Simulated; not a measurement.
Take the following structure.

```
Co O
1.0
     3.19906    0.00000    0.00000
    -1.59953    2.77047    0.00000
     0.00000    0.00000    5.34139
Co O
2 2
Direct
  0.33333 0.66667 0.00690
  0.66667 0.33333 0.50690
  0.33333 0.66667 0.36811
  0.66667 0.33333 0.86811
```

> What does this file describe?

The formula is CoO. Space group P6_3mc (No. 186), lattice primitive hexagonal. The arrangement is known as wurtzite. The cell comprises 2 formula units: 2 Co, 2 O. Each Co is bonded to four O in a tetrahedral arrangement at 1.93 to 1.99 Å. Each O has four Co in a tetrahedral arrangement at 1.93 to 1.99 Å. The bonds build a three-dimensional framework.

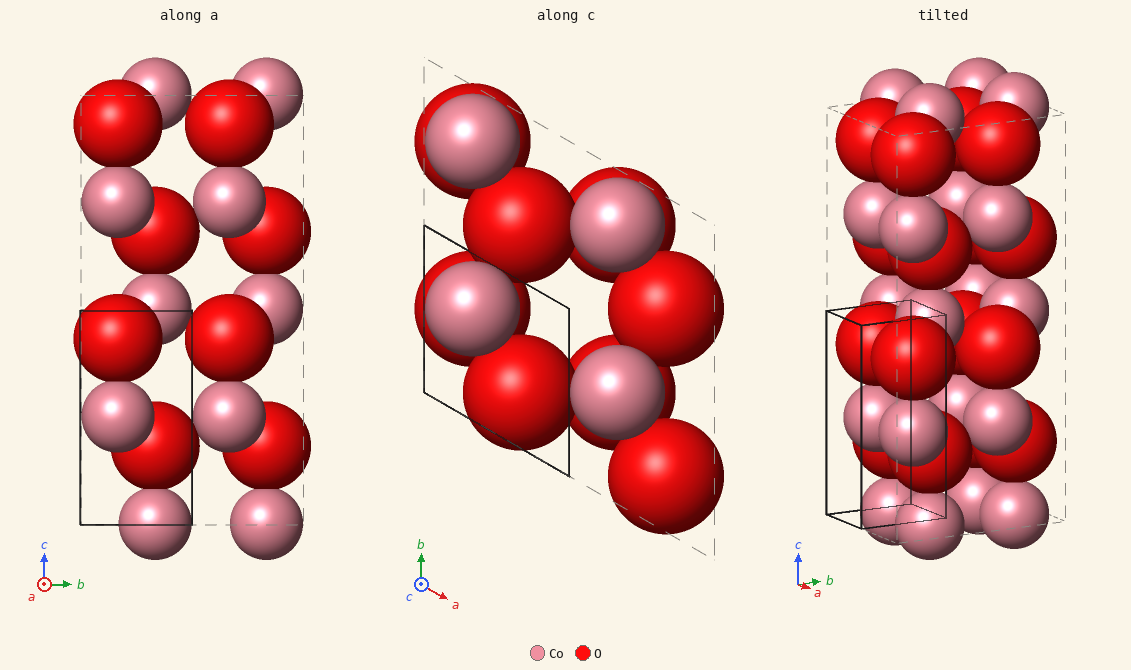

An orthographic space-filling view of the structure, along the a axis, along the c axis and slightly off an axis. The solid box is one conventional unit cell, and 2×2×2 cells are shown. Colours: cobalt pink, oxygen red.

It goes back to a structure listed in the Materials Project. Later steps of the study changed the cell or its atoms. It went into a calculation with the program.

Timing: the run behind this (4 atoms in its input, 2 SCF iterations) took 60 s on one thread of Intel Xeon at 2.7 GHz, with a peak memory of 0.57 GiB. The host was shared, so the time is rough. The program was a development build.
